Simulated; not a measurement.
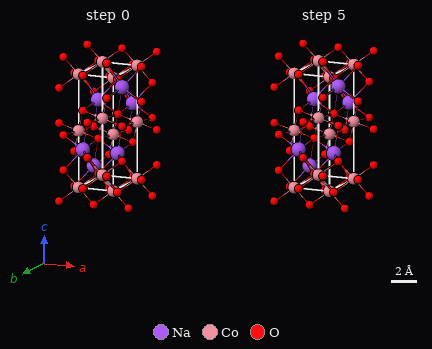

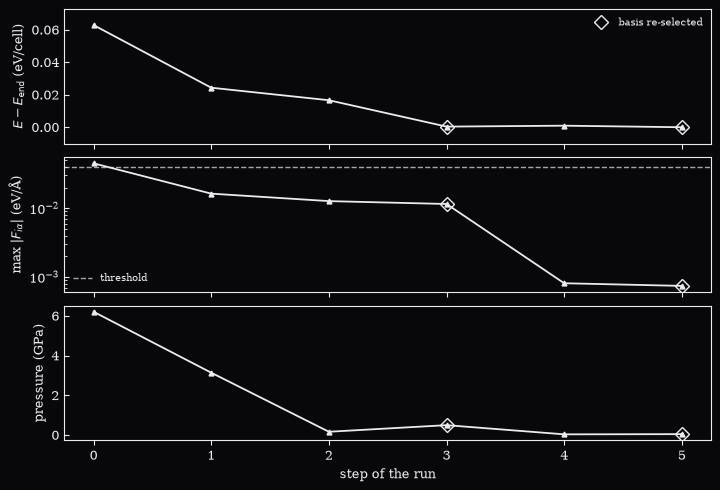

First and last geometry of a relaxation of crystalline NaCoO2 (built on the database type) (coarse preliminary run), with the history of the run. The picture is a ball-and-stick view of the cell of the calculation, seen from a free direction.

Case: structure listed in a database for this formula (P6_3/mmc, No. 194).

These are results of an electronic-structure code, DFT PBE, scalar-relativistic, plane waves, PAW, not measurements.

The input:
```yaml
crystal:
  lattice:
    - [2.877190664, 0.0, 0.0]
    - [-1.438595332, 2.4917202065, 0.0]
    - [0.0, 0.0, 10.3898593]
  atoms:
    - { symbol: Na, position: [0.66666667, 0.33333333, 0.25] }
    - { symbol: Na, position: [0.33333333, 0.66666667, 0.75] }
    - { symbol: Co, position: [0.0, 0.0, 0.5] }
    - { symbol: Co, position: [0.0, 0.0, 0.0] }
    - { symbol: O, position: [0.33333333, 0.66666667, 0.40482104] }
    - { symbol: O, position: [0.66666667, 0.33333333, 0.59517896] }
    - { symbol: O, position: [0.66666667, 0.33333333, 0.90482104] }
    - { symbol: O, position: [0.33333333, 0.66666667, 0.09517896] }
basis:
  ecutwfc: 420
kpoints:
  mp_grid: { grid: [6, 6, 2] }
hamiltonian:
  xc: pbe
scf:
  occupations: { method: gaussian, width: 0.1 }
  lower_state_search: "off"
output:
  forces: true
  stress: true
  eigenvalues: true
relax:
  adjacent_minimum: "off"
  f_tol: 0.04
  max_steps: 70
  cell: { stress_tol: 0.4 }
```

Run as
```bash
dft run input.yaml --threads 1 --pin off --max-ram 2560MiB --backend cpu --events-out ev --progress --plain --runs-dir out
```

Did the run converge, and what did it change?

Answer. It converged. The energy falls by 62.9 meV per cell of the calculation in 3 accepted moves (5 points after the start). The largest force component goes from 0.045 to 0.00074 eV/Å. Pressure: 6.21 GPa at the start and 0.04 GPa at the end. At 2 points the geometry stayed and the basis and grid were re-selected for the new cell (energy shift of 16.2 meV per cell of the calculation at most each time). The largest moves relative to the cell, 0.019 Å, are those of O5, O6, O7 and O8. O6 goes along −c. Co and Na stay in place. The drawn cell changes as follows: a = b 2.877 → 2.923 Å (+1.6 %), c 10.390 → 10.483 Å (+0.9 %); the volume changes by +4.1 %. Near-neighbour distances that change, for instance: Na1–Na1 2.877 → 2.923 Å, Na1–O5 2.312 → 2.354 Å, Co3–O5 1.933 → 1.951 Å. The space group stays P6_3/mmc (No. 194). Cost: 19 s on 1 thread of Arm Neoverse V1 (shared host), peak memory 0.36 GiB.

```csv
step,"E − E(0), meV/atom","largest force component, eV/Å","pressure, GPa","volume, Å³/atom",note
0,0.00,0.0451,6.21,9.311,
1,-4.82,0.0163,3.14,9.484,
2,-5.78,0.0127,0.16,9.666,
3,-7.81,0.0115,0.50,9.666,"same geometry, new basis"
4,-7.74,0.0008,0.03,9.694,
5,-7.86,0.0007,0.04,9.694,"same geometry, new basis"
```

Limits of the set-up: an element that often carries a moment was run without spin polarisation.
